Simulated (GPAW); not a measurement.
# Al2O3 (Corundum) (R-3c) in GPAW: notebook

The runs below take Al2O3 (Corundum) through single point, with LDA.

Program: GPAW 26.7.0. These are calculated values, not measurements. Logs are shortened: lines on timing, memory, paths and dates and some standing lists are left out, and cuts for length are marked. The log counts tension as positive stress, the text compression.

**Experimental background.**

From “Multi-petahertz electron interference in Cr:Al2O3 solid-state material”, 2018, pmc:5906618, for a bulk crystal of Al2O3: band gap 8.7 eV (optical).

The results are compared with them further down.

## (1) The structure

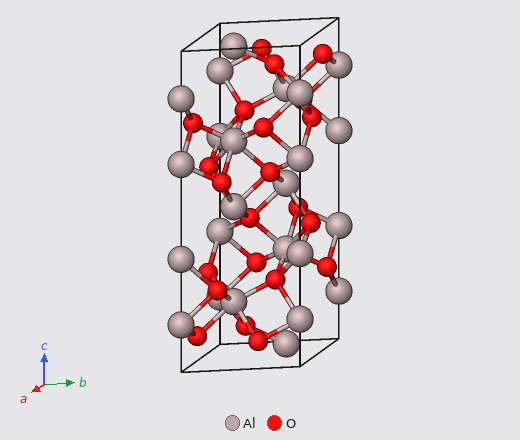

The structure, seen slightly off an axis (aluminium light grey, oxygen red).

## (2) Single point, LDA

File run.py:

```python
import spglib
from ase import Atoms
from ase.dft.bandgap import bandgap
from ase.io import read, write
from ase.units import GPa
from gpaw import GPAW, PW

atoms = read('Al2O3.cif')
cell, positions, numbers = spglib.find_primitive(
    (atoms.cell[:], atoms.get_scaled_positions(), atoms.numbers), symprec=1e-4)
atoms = Atoms(numbers, cell=cell, scaled_positions=positions, pbc=True)

calc = GPAW(mode=PW(600),
            xc='LDA',
            kpts={'size': (6, 6, 6), 'gamma': True},
            occupations={'name': 'fermi-dirac', 'width': 0.01},
            nbands=44,
            convergence={'density': 1e-05, 'energy': 1e-05},
            maxiter=150,
            txt='gpaw.txt')
atoms.calc = calc
energy = atoms.get_potential_energy()
forces = atoms.get_forces()
stress = atoms.get_stress()
calc.write('gs.gpw')
write('result.traj', atoms)
print(f'Energy: {energy:.6f} eV')
print('Forces (eV/A):')
print(forces.round(4))
print('Stress (GPa):', (stress / GPa).round(3))
print('Fermi level:', round(calc.get_fermi_level(), 4), 'eV')
print(f'Gap: {bandgap(calc)[0]:.4f} eV, direct: {bandgap(calc, direct=True)[0]:.4f} eV')
```

File Al2O3.cif:

```cif
data_Al2O3
_cell_length_a 4.76050000
_cell_length_b 4.76050000
_cell_length_c 12.99560000
_cell_angle_alpha 90.00000000
_cell_angle_beta 90.00000000
_cell_angle_gamma 120.00000000
_space_group_name_H-M_alt 'R-3c'
_space_group_name_Hall '-R 3 2"c'
_space_group_IT_number 167
loop_
_space_group_symop_operation_xyz
'x,y,z'
'-x,-y,-z'
'-y,x-y,z'
'y,-x+y,-z'
'-x+y,-x,z'
'x-y,x,-z'
'y,x,-z+1/2'
'-y,-x,z+1/2'
'x-y,-y,-z+1/2'
'-x+y,y,z+1/2'
'-x,-x+y,-z+1/2'
'x,x-y,z+1/2'
'x+2/3,y+1/3,z+1/3'
'-x+2/3,-y+1/3,-z+1/3'
'-y+2/3,x-y+1/3,z+1/3'
'y+2/3,-x+y+1/3,-z+1/3'
'-x+y+2/3,-x+1/3,z+1/3'
'x-y+2/3,x+1/3,-z+1/3'
'y+2/3,x+1/3,-z+5/6'
'-y+2/3,-x+1/3,z+5/6'
'x-y+2/3,-y+1/3,-z+5/6'
'-x+y+2/3,y+1/3,z+5/6'
'-x+2/3,-x+y+1/3,-z+5/6'
'x+2/3,x-y+1/3,z+5/6'
'x+1/3,y+2/3,z+2/3'
'-x+1/3,-y+2/3,-z+2/3'
'-y+1/3,x-y+2/3,z+2/3'
'y+1/3,-x+y+2/3,-z+2/3'
'-x+y+1/3,-x+2/3,z+2/3'
'x-y+1/3,x+2/3,-z+2/3'
'y+1/3,x+2/3,-z+1/6'
'-y+1/3,-x+2/3,z+1/6'
'x-y+1/3,-y+2/3,-z+1/6'
'-x+y+1/3,y+2/3,z+1/6'
'-x+1/3,-x+y+2/3,-z+1/6'
'x+1/3,x-y+2/3,z+1/6'
loop_
_atom_site_label
_atom_site_type_symbol
_atom_site_symmetry_multiplicity
_atom_site_Wyckoff_symbol
_atom_site_fract_x
_atom_site_fract_y
_atom_site_fract_z
_atom_site_occupancy
Al1 Al 12 c 0.6666666667 0.3333333333 0.1854933333 1
O1 O 18 e 0.9733466667 0.6400133333 0.0833333333 1
```

Potentials or basis: the program's PAW data sets (release 1.2.1) made for this functional, pw.

On the command line:

```console
$ OMP_NUM_THREADS=1 python run.py
```

gpaw.txt:

```text
__  _  _
 | _ |_)|_||  |
 |__||  | ||/\| - 26.7.0

Input parameters:
  mode=PW(ecut=600.0),
  convergence={'density': 1e-05, 'energy': 1e-05},
  kpts=MonkhorstPack(size=(6, 6, 6), gamma=True),
  maxiter=150,
  nbands=44,
  occupations=Occupations(name='fermi-dirac', width=0.01),
  xc=XC(name='LDA')

Diagonalizing LCAO Hamiltonian
Converting LCAO to pw mode

            Al

           OAl
                O
         O     O
        O
            AO

            Al

Atoms  # Å, Bohr magnetons
|   | symbol |         x |         y |         z |    initial magnetic moments |
|---|--------|-----------|-----------|-----------|-----------------------------|
| 0 |     Al |  0.000000 |  0.000000 | 11.074330 | ( 0.0000,  0.0000,  0.0000) |
| 1 |     Al | -0.000000 | -0.000000 |  1.921270 | ( 0.0000,  0.0000,  0.0000) |
| 2 |     Al | -0.000000 | -0.000000 |  8.419070 | ( 0.0000,  0.0000,  0.0000) |
| 3 |     Al | -0.000000 |  0.000000 |  4.576530 | ( 0.0000,  0.0000,  0.0000) |
| 4 |      O | -1.650275 | -0.109884 |  5.414833 | ( 0.0000,  0.0000,  0.0000) |
| 5 |      O |  1.650275 |  0.109884 |  7.580767 | ( 0.0000,  0.0000,  0.0000) |
| 6 |      O |  0.920300 | -1.374238 |  5.414833 | ( 0.0000,  0.0000,  0.0000) |
| 7 |      O | -0.920300 |  1.374238 |  7.580767 | ( 0.0000,  0.0000,  0.0000) |
| 8 |      O |  0.729975 |  1.484122 |  5.414833 | ( 0.0000,  0.0000,  0.0000) |
| 9 |      O | -0.729975 | -1.484122 |  7.580767 | ( 0.0000,  0.0000,  0.0000) |

Unit cell  # Å
| periodic |         x |         y |        z |  lengths |    angles |
|----------|-----------|-----------|----------|----------|-----------|
|      yes |  2.380250 |  1.374238 | 4.331867 | 5.130223 | 55.286671 |
|      yes | -2.380250 |  1.374238 | 4.331867 | 5.130223 | 55.286671 |
|      yes |  0.000000 | -2.748476 | 4.331867 | 5.130223 | 55.286671 |

Number of symmetries: 6
Symmetry operations  # r_c * U_cc + t_c -> r_c
|   | kind |            matrix            |
|---|------|------------------------------|
| 0 |  E   |  1, 0, 0,  0, 1, 0,  0, 0, 1 |
| 1 |  C3  |  0, 1, 0,  0, 0, 1,  1, 0, 0 |
| 2 |  C3  |  0, 0, 1,  1, 0, 0,  0, 1, 0 |
| 3 |  S6  |  0, 0,-1, -1, 0, 0,  0,-1, 0 |
| 4 |  S6  |  0,-1, 0,  0, 0,-1, -1, 0, 0 |
| 5 |  i   | -1, 0, 0,  0,-1, 0,  0, 0,-1 |

BZ-sampling:
  Number of BZ points: 216
  Number of IBZ points: 40

  Monkhorst-Pack size: [6, 6, 6]
  Monkhorst-Pack shift: [0.08333333333333333, 0.08333333333333333, 0.08333333333333333]

K-points  # in reciprocal-cell coordinates
|     |                                coordinates |     weight |
|-----|--------------------------------------------|------------|
|   0 | (  0.00000000,   0.00000000,   0.00000000) | 0.00462963 |
|   1 | (  0.16666667,   0.00000000,  -0.16666667) | 0.02777778 |
|   2 | (  0.16666667,   0.00000000,   0.00000000) | 0.02777778 |
|   3 | (  0.16666667,   0.16666667,  -0.16666667) | 0.02777778 |
|   4 | (  0.16666667,   0.16666667,   0.00000000) | 0.02777778 |
|   5 | (  0.16666667,   0.16666667,   0.16666667) | 0.00925926 |
|   6 | (  0.33333333,  -0.16666667,  -0.33333333) | 0.02777778 |
|   7 | (  0.33333333,  -0.16666667,  -0.16666667) | 0.02777778 |
|   8 | (  0.33333333,  -0.16666667,   0.00000000) | 0.02777778 |
|   9 | (  0.33333333,  -0.16666667,   0.16666667) | 0.02777778 |
| ... |                                            |            |
|  39 | (  0.50000000,   0.50000000,   0.50000000) | 0.00462963 |

Plane wave coefficients: 2873
Cutoff: 600.0 eV

Spin-components: 1 (collinear spins)
Bands:           44
Projectors:      50
Spin-degeneracy: 2
Datatype:        complex128

Density:
  Valence electrons: 48.0
  Components: 1
  Grid points: [30 30 30]
  Charge: 0.0  # |e|

Potential:
  Grid points: [30 30 30]

species:
  Al:
    name:    Aluminium
    Z:       13.0
    valence: 3
    core:    10
    charge:  0.0  # [|e|]
    compensation charges:
      type: gauss
      rc: 0.34  # [Å]
      lmax: 2
    cutoffs:
      filter: 1.91  # [Å]
      core: 2.36  # [Å]
    projectors
    | kind |    occ | energy [eV] | rcut [Å] |
    |------|--------|-------------|----------|
    |   3s |  2.000 |      -7.830 |    1.085 |
    |   3p |  1.000 |      -2.783 |    1.085 |
    |    s |        |      19.382 |    1.085 |
    |    p |        |      24.428 |    1.085 |
    |    d |        |       0.000 |    1.085 |

    Using partial waves for Al as LCAO basis

  O:
    name:    Oxygen
    Z:       8.0
    valence: 6
    core:    2
    charge:  0.0  # [|e|]
    compensation charges:
      type: gauss
      rc: 0.21  # [Å]
      lmax: 2
    cutoffs:
      filter: 1.17  # [Å]
      core: 0.83  # [Å]
    projectors
    | kind |    occ | energy [eV] | rcut [Å] |
    |------|--------|-------------|----------|
    |   2s |  2.000 |     -23.752 |    0.688 |
    |   2p |  4.000 |      -9.195 |    0.598 |
    |    s |        |       3.459 |    0.688 |
    |    p |        |      18.016 |    0.598 |
    |    d |        |       0.000 |    0.619 |

    Using partial waves for O as LCAO basis

Reference energy: -38481.133639  # eV

eigensolver:
  PPCG
  Converge bands: occupied
  niter=2

density mixing:
  MSR1-Mixer
  Pratt-step length: 0.05
  Maximum mixing coefficient: 0.75
  Old densities: 10
  SVD Regularization: 0.005
  Good broyden scale: 1.0
  Trust region scale: 1.0
  Backstep threshold: 4.0
  History deletion threshold: 6.0
  Fourier metric: weight=20.0, sigma=0.015

occupation numbers:
  Fermi-Dirac:
    width: 0.0100  # eV

poisson solver:
  ecut: 4800.0  # eV

xc functional:
  name: None

convergence criteria:
- Maximum integral of absolute [dens]ity change: 1e-05 electrons / valence electron
- Maximum [total energy] change in last 3 cyles: 1e-05 eV / valence electron
- Maximum integral of absolute [eigenst]ate change: 4e-08 eV^2 / valence electron
maximum number of iterations: 150

SCF iterations
|iter     | |      energy | eigst |  dens |
|---------|-|-------------|-------|-------|
|iter:   1| |  -90.475625 | +0.17 |       |
|iter:   2| |  -88.804042 | -1.99 | -0.72 |
|iter:   3| |  -83.656235 | -1.14 | -0.78 |
|iter:   4| |  -83.627844 | -2.91 | -1.36 |
|iter:   5| |  -83.630253 | -3.89 | -1.67 |
|iter:   6| |  -83.630348 | -6.05 | -2.93 |
|iter:   7| |  -83.630358c| -7.01 | -3.37 |
|iter:   8| |  -83.630358c| -7.62c| -4.64 |
|iter:   9| |  -83.630358c| -8.75c| -5.32c|

Converged in 9 steps
Energy contributions relative to reference atoms: (reference = -38481.133639)

Energy contributions:
  Kinetic:          81.957383
  Coulomb:         -71.998924
  Zero:              0.823540
  External:          0.000000
  Xc:              -94.412357
  Entropy:          -0.000000
  Spinorbit:         0.000000
  ----------------------------
  Free energy:     -83.630358
  Extrapolated:    -83.630358

dipole moment: (-0.000000, -0.000000, -0.000003)  # |e|*Ang

Fermi level: 7.409
Eigenvalues  # (at kpt = [0.000, 0.000, 0.000])
| band index |      eig [eV] | occ [0-2] |
|------------|---------------|-----------|
|          0 |       -13.123 |     2.000 |
|        ... |               |           |
|         16 |         4.461 |     2.000 |
|         17 |         4.593 |     2.000 |
|         18 |         4.593 |     2.000 |
|         19 |         5.403 |     2.000 |
|         20 |         5.403 |     2.000 |
|         21 |         5.875 |     2.000 |
[... 8 lines left out ...]
|         30 |        18.044 |     0.000 |
|         31 |        18.044 |     0.000 |
|        ... |               |           |
|         43 |        25.432 |     0.000 |

Gap: 6.167 eV
Transition (v -> c):
  (s=0, k=0, n=23, [0.00, 0.00, 0.00]) -> (s=0, k=0, n=24, [0.00, 0.00, 0.00])
No difference between direct/indirect transitions

Forces  # eV/Ang
|        x |        y |        z |
|----------|----------|----------|
|  0.00000 |  0.00000 | -0.04778 |  # Al   0
|  0.00000 |  0.00000 |  0.04778 |  # Al   1
| -0.00000 |  0.00000 |  0.04778 |  # Al   2
|  0.00000 |  0.00000 | -0.04778 |  # Al   3
| -0.06208 | -0.10753 | -0.00001 |  # O    4
|  0.06208 |  0.10753 |  0.00001 |  # O    5
|  0.12417 |  0.00000 | -0.00001 |  # O    6
| -0.12417 | -0.00000 |  0.00001 |  # O    7
| -0.06208 |  0.10753 | -0.00001 |  # O    8
|  0.06208 | -0.10753 |  0.00001 |  # O    9

Stress tensor  # eV/Ang^3
|        x |         y |        z |
|----------|-----------|----------|
| 0.057929 | -0.000000 | 0.000000 |
| 0.000000 |  0.057929 | 0.000000 |
| 0.000000 |  0.000000 | 0.061477 |

# Writing to gs.gpw (mode='')
```

Wall time 90 s (1 thread of Arm Neoverse V2, shared host); peak memory 0.29 GiB.

What came out:

```yaml
Free_energy: -83.6304 eV
Pressure: -9.5 GPa
Largest_force: 0.124 eV/Å
Band_gap_on_the_k_mesh: 6.17 eV, direct
```

Forces on the atoms (eV/Å):
```
Al   0.000  0.000 -0.048
Al   0.000  0.000  0.048
Al   0.000  0.000  0.048
Al   0.000  0.000 -0.048
O   -0.062 -0.108  0.000
O    0.062  0.108  0.000
O    0.124  0.000  0.000
O   -0.124  0.000  0.000
O   -0.062  0.108  0.000
O    0.062 -0.108  0.000
```

Stress tensor (GPa, compression positive):
```
-9.28  0.00  0.00
 0.00 -9.28  0.00
 0.00  0.00 -9.85
```

Levels at points of the mesh, in eV from the valence-band top:
| k point | band 22 | band 23 | band 24 | band 25 | band 26 | band 27 |
| --- | --- | --- | --- | --- | --- | --- |
| (0.00, 0.00, 0.00) | -0.04 | -0.04 | 0.00 | 6.17 | 8.98 | 10.50 |
| (0.50, 0.00, 0.00) | -0.93 | -0.28 | -0.28 | 9.31 | 9.31 | 9.47 |
| (0.50, 0.50, 0.00) | -0.94 | -0.75 | -0.27 | 9.37 | 9.61 | 9.77 |
| (0.50, 0.50, 0.50) | -0.39 | -0.39 | -0.39 | 8.56 | 8.56 | 10.80 |

Caveat: the cutoff is short for stress and forces, so pressures can be off by a GPa or more.

## (3) Single point, LDA

Edit run.py of step 2 so:

```diff
@@ -15,6 +15,6 @@
             kpts={'size': (6, 6, 6), 'gamma': True},
-            occupations={'name': 'fermi-dirac', 'width': 0.01},
+            occupations={'name': 'fermi-dirac', 'width': 0.05},
             nbands=44,
             convergence={'density': 1e-05, 'energy': 1e-05},
-            maxiter=150,
+            maxiter=80,
             txt='gpaw.txt')
```

Al2O3.cif is that of step 2.

Potentials or basis: the program's PAW data sets (release 1.2.1) made for this functional, pw.

On the command line:

```console
$ OMP_NUM_THREADS=1 python run.py
```

gpaw.txt:

```text
__  _  _
 | _ |_)|_||  |
 |__||  | ||/\| - 26.7.0

Input parameters:
  mode=PW(ecut=600.0),
  convergence={'density': 1e-05, 'energy': 1e-05},
  kpts=MonkhorstPack(size=(6, 6, 6), gamma=True),
  maxiter=80,
  nbands=44,
  occupations=Occupations(name='fermi-dirac', width=0.05),
  xc=XC(name='LDA')

Diagonalizing LCAO Hamiltonian
Converting LCAO to pw mode

            Al

           OAl
                O
         O     O
        O
            AO

            Al

Atoms  # Å, Bohr magnetons
|   | symbol |         x |         y |         z |    initial magnetic moments |
|---|--------|-----------|-----------|-----------|-----------------------------|
| 0 |     Al |  0.000000 |  0.000000 | 11.074330 | ( 0.0000,  0.0000,  0.0000) |
| 1 |     Al | -0.000000 | -0.000000 |  1.921270 | ( 0.0000,  0.0000,  0.0000) |
| 2 |     Al | -0.000000 | -0.000000 |  8.419070 | ( 0.0000,  0.0000,  0.0000) |
| 3 |     Al | -0.000000 |  0.000000 |  4.576530 | ( 0.0000,  0.0000,  0.0000) |
| 4 |      O | -1.650275 | -0.109884 |  5.414833 | ( 0.0000,  0.0000,  0.0000) |
| 5 |      O |  1.650275 |  0.109884 |  7.580767 | ( 0.0000,  0.0000,  0.0000) |
| 6 |      O |  0.920300 | -1.374238 |  5.414833 | ( 0.0000,  0.0000,  0.0000) |
| 7 |      O | -0.920300 |  1.374238 |  7.580767 | ( 0.0000,  0.0000,  0.0000) |
| 8 |      O |  0.729975 |  1.484122 |  5.414833 | ( 0.0000,  0.0000,  0.0000) |
| 9 |      O | -0.729975 | -1.484122 |  7.580767 | ( 0.0000,  0.0000,  0.0000) |

Unit cell  # Å
| periodic |         x |         y |        z |  lengths |    angles |
|----------|-----------|-----------|----------|----------|-----------|
|      yes |  2.380250 |  1.374238 | 4.331867 | 5.130223 | 55.286671 |
|      yes | -2.380250 |  1.374238 | 4.331867 | 5.130223 | 55.286671 |
[... 146 lines left out ...]
|iter:   6| |  -83.630348 | -6.05 | -2.93 |
|iter:   7| |  -83.630358c| -7.01 | -3.37 |
|iter:   8| |  -83.630358c| -7.62c| -4.64 |
|iter:   9| |  -83.630358c| -8.75c| -5.32c|

Converged in 9 steps
Energy contributions relative to reference atoms: (reference = -38481.133639)

Energy contributions:
  Kinetic:          81.957383
  Coulomb:         -71.998924
  Zero:              0.823540
  External:          0.000000
  Xc:              -94.412357
  Entropy:          -0.000000
  Spinorbit:         0.000000
  ----------------------------
  Free energy:     -83.630358
  Extrapolated:    -83.630358

dipole moment: (-0.000000, 0.000000, -0.000003)  # |e|*Ang

Fermi level: 7.409
Eigenvalues  # (at kpt = [0.000, 0.000, 0.000])
| band index |      eig [eV] | occ [0-2] |
|------------|---------------|-----------|
|          0 |       -13.123 |     2.000 |
|        ... |               |           |
|         16 |         4.461 |     2.000 |
|         17 |         4.593 |     2.000 |
|         18 |         4.593 |     2.000 |
|         19 |         5.403 |     2.000 |
|         20 |         5.403 |     2.000 |
|         21 |         5.875 |     2.000 |
[... 8 lines left out ...]
|         30 |        18.044 |     0.000 |
|         31 |        18.044 |     0.000 |
|        ... |               |           |
|         43 |        25.432 |     0.000 |

Gap: 6.167 eV
Transition (v -> c):
  (s=0, k=0, n=23, [0.00, 0.00, 0.00]) -> (s=0, k=0, n=24, [0.00, 0.00, 0.00])
No difference between direct/indirect transitions

Forces  # eV/Ang
|        x |        y |        z |
|----------|----------|----------|
|  0.00000 | -0.00000 | -0.04778 |  # Al   0
|  0.00000 |  0.00000 |  0.04778 |  # Al   1
| -0.00000 |  0.00000 |  0.04778 |  # Al   2
| -0.00000 |  0.00000 | -0.04778 |  # Al   3
| -0.06208 | -0.10753 | -0.00001 |  # O    4
|  0.06208 |  0.10753 |  0.00001 |  # O    5
|  0.12417 |  0.00000 | -0.00001 |  # O    6
| -0.12417 | -0.00000 |  0.00001 |  # O    7
| -0.06208 |  0.10753 | -0.00001 |  # O    8
|  0.06208 | -0.10753 |  0.00001 |  # O    9

Stress tensor  # eV/Ang^3
|         x |         y |        z |
|-----------|-----------|----------|
|  0.057929 | -0.000000 | 0.000000 |
| -0.000000 |  0.057929 | 0.000000 |
|  0.000000 |  0.000000 | 0.061477 |

# Writing to gs.gpw (mode='')
```

It took 91 s on 1 thread of Arm Neoverse V2, shared host; peak memory 0.29 GiB.

What came out:

| Quantity | Value |
| --- | --- |
| Free energy | -83.6304 eV |
| Pressure | -9.5 GPa |
| Largest force | 0.124 eV/Å |
| Band gap on the k mesh | 6.17 eV, direct |

Forces on the atoms (eV/Å):
```
Al   0.000  0.000 -0.048
Al   0.000  0.000  0.048
Al   0.000  0.000  0.048
Al   0.000  0.000 -0.048
O   -0.062 -0.108  0.000
O    0.062  0.108  0.000
O    0.124  0.000  0.000
O   -0.124  0.000  0.000
O   -0.062  0.108  0.000
O    0.062 -0.108  0.000
```

Stress tensor (GPa, compression positive):
```
-9.28  0.00  0.00
 0.00 -9.28  0.00
 0.00  0.00 -9.85
```

Caveat: the cutoff is short for stress and forces, so pressures can be off by a GPa or more.

## (4) Comparison with measurements

Step 2. Against the measured gap of Al2O3, 8.7 eV (optical; quoted in “Multi-petahertz electron interference in Cr:Al2O3 solid-state material”, 2018, pmc:5906618), the calculated 6.17 eV is off by -2.53 eV. The value is that of LDA on a finite k mesh, which can miss the band edges, without temperature or zero-point motion. Semilocal functionals fall short of measured gaps as a rule.

Step 3. A measured gap of Al2O3 is 8.7 eV (optical; quoted in “Multi-petahertz electron interference in Cr:Al2O3 solid-state material”, 2018, pmc:5906618); the calculated 6.17 eV misses it by -2.53 eV. The value is that of LDA on a finite k mesh, which can miss the band edges, without temperature or zero-point motion. Semilocal functionals fall short of measured gaps as a rule.
